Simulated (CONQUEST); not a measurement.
## Energy of SnSeS along an even scaling of the cell

System: SnSeS (6 atoms in the cell).
Method: Kohn-Sham DFT of a periodic cell, PBE, PseudoDojo NC PBE, no spin polarisation (CONQUEST 1.3).

The 7 runs differ only in the geometry, by an even scaling of the cell at fixed fractional positions. The structure derives from a Materials Project entry.

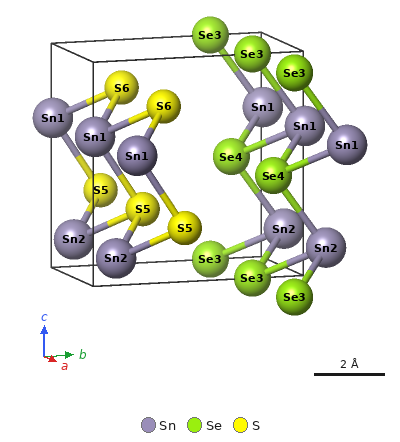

Figure 1. The structure of run 4 (ball-and-stick view of the cell of the calculation, repeated 2 × 1 × 1, seen slightly off an axis; atoms are numbered from 1 in the order of the input).

### Input of run 4
```
IO.Title SnSeS
IO.Coordinates coords.dat
IO.FractionalAtomicCoords T
IO.Iprint 2
IO.Iprint_init 1
General.NumberOfSpecies 3
General.PseudopotentialType hamann
AtomMove.TypeOfRun static
AtomMove.FullStress T
Grid.PointsAlongX 36
Grid.PointsAlongY 60
Grid.PointsAlongZ 64
DM.SolutionMethod diagon
Diag.MPMesh T
Diag.GammaCentred T
Diag.MPMeshX 7
Diag.MPMeshY 4
Diag.MPMeshZ 4
Diag.kT 0.00183747
minE.SCTolerance 1e-6
SC.MaxIters 100
IO.AtomChargeOutput T
%block ChemicalSpeciesLabel
1 118.710 Sn
2 78.960 Se
3 32.070 S
%endblock
```

Command:
```bash
Conquest
```

Lattice vectors (Å) and fractional positions of run 4:
```
   3.760203    0.000000    0.000000
   0.000000    6.364025    0.000000
   0.000000    0.000000    6.512862
Sn  0.000000  0.007646  0.666667
Sn  0.500000  0.007646  0.166667
Se  0.000000  0.757710  0.000000
Se  0.500000  0.757710  0.500000
S   0.000000  0.234645  0.333333
S   0.500000  0.234645  0.833333
```

Run 2 has the same physical settings and fractional positions; its lattice vectors (Å) are:
```
   3.709383    0.000000    0.000000
   0.000000    6.278014    0.000000
   0.000000    0.000000    6.424840
```

### Results, with one run withheld

```csv
run,volume per atom (Å³),"free energy per atom, from the lowest run given (meV)",pressure (GPa),gap on the mesh (eV)
1,24.417,65.69,8.36,1.09
2,24.936,?,?,?
3,25.456,23.67,4.66,1.02
4,25.975,11.03,3.15,0.98
5,26.495,3.30,1.66,0.94
6,27.015,0.00,0.43,0.91
7,27.534,0.33,−0.63,0.87
```

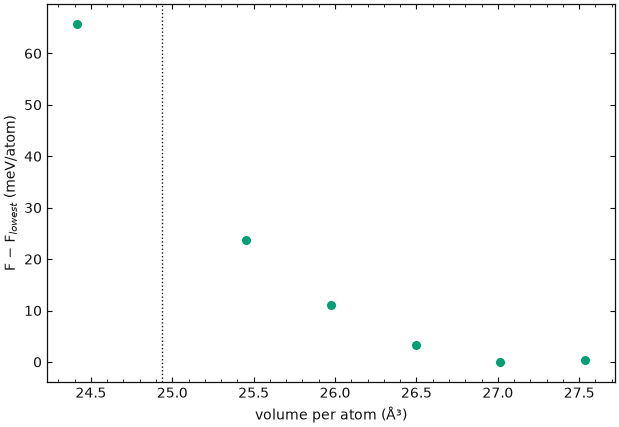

Figure 2. Free energy per atom of the runs given; the dotted line marks run 2.

Fit the runs given and predict run 2.

A cubic polynomial in V^(−2/3) (the Birch–Murnaghan form), fitted to the 6 runs given, misses them by at most 0.07 meV per atom. With x = V^(−2/3) − 0.11361 Å⁻², it reads F = 8.5537 + 5827.8 x + 9.6765e+05 x² + 4.1892e+06 x³ (meV per atom). At run 2 it gives 41.63 meV per atom, and the run itself gives 41.77. The slope of the fit gives a pressure −dF/dV of 6.45 GPa there, and the run prints 6.45 GPa. The fit has its minimum at 27.210 Å³ per atom, where V d²F/dV² gives 59.4 GPa. Cell shape and fractional positions are held, so this is the stiffness under even scaling; the relaxed bulk modulus wasn't computed and can be far lower in a crystal of layers, chains or molecules like this one. The gap on the mesh goes, without turning, from 1.09 eV in run 1 to 0.87 eV in run 7; run 2 has 1.05 eV. These are gaps of this functional on this mesh, which can miss the band edges; they aren't the measured gap.

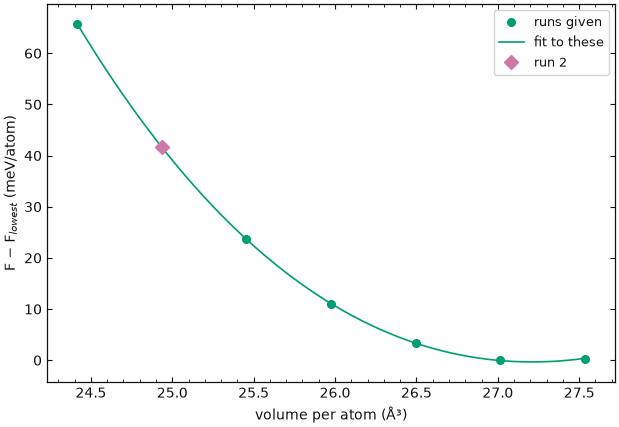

Figure 3. The fit and the withheld run.

### Some lines of the output (run 2)
```
[...]
      Using Fermi-Dirac smearing
          DFT Total Energy                 :      -422.087744852041226 Ha
          DFT Total Energy                 :      -422.133777873852921 Ha
          Free Energy (E-TS)               :      -422.157891192270824 Ha
          DFT Total Energy                 :      -422.154542847814298 Ha
          Free Energy (E-TS)               :      -422.156891242190966 Ha
          DFT Total Energy                 :      -422.156631717166420 Ha
          DFT Total Energy                 :      -422.156812052993189 Ha
          DFT Total Energy                 :      -422.156812247596179 Ha
          DFT Total Energy                 :      -422.156814268677294 Ha
          DFT Total Energy                 :      -422.156814309842730 Ha
      |* DFT total energy        =      -422.156814309842730 Ha
    force: Average pressure:      6.45386474 GPa
```

Notes: With a small basis of atomic orbitals these values can differ much from converged plane-wave results.

Cost: 7 timed runs behind this (PBE equation of state) took 37 to 39 s of wall time each (median 38 s), on one thread of AMD EPYC 9R45 (Zen 5). The hosts were shared with other jobs.
